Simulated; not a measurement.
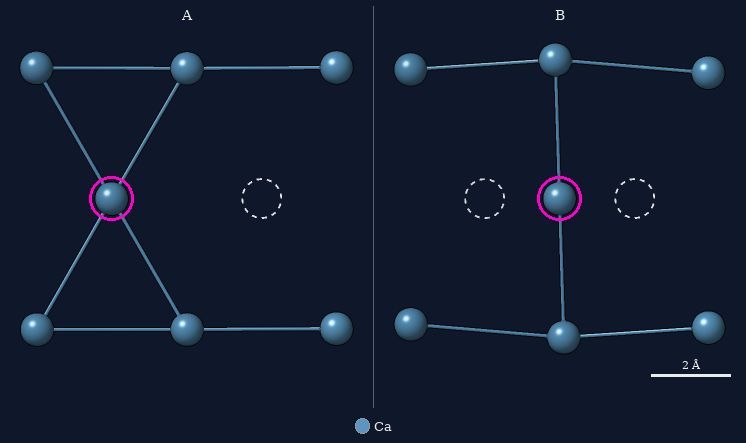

A vacancy jump of calcium in Ca (Fm-3m phase), in a neutral cell with 19 atoms, whose images lie 10.2 Å apart. One frame is the relaxed vacancy; in the other the neighbouring Ca atom (ringed) was set half-way along its jump of 3.86 Å and all atoms were relaxed in the symmetry of that start. Dashed circles mark empty sites. A ball-and-stick model of the slice 3.8 Å thick through the jump, out to 5.1 Å from its middle, seen across the jump.

Computed with DFT PBEsol, scalar-relativistic, plane waves, PAW. Settings: plane-wave cutoff 420 eV; k-point mesh 4 × 4 × 4; occupations gaussian; smearing width 0.1 eV; no spin polarisation; atoms relaxed in a fixed cell; force threshold 0.02 eV/Å.

### Which frame is the half-way one, and how far apart are the two in energy?

Frame B is the half-way start after relaxation. It lies 0.48 eV above the relaxed vacancy. The atom stays half-way, on the straight line. The symmetry of the start was kept and can hold it there, so for a path with one hump at the middle this is the barrier or an upper bound to it. There it has 4 Ca as nearest neighbours, the closest at 3.54 Å. Both cells are metallic on the mesh.

Timing: of two of the runs behind this (PBEsol relaxation; inputs of 19 atoms), the shorter took 95 s of wall time and the longer 5.4 min, on 4 threads of Arm Neoverse V1. Launch command: `dft run input.yaml --threads 4 --pin off --max-ram 9216MiB --backend cpu --events-out ev --progress --plain --runs-dir out`. The hosts were shared, so the times are rough. The program was a development build.
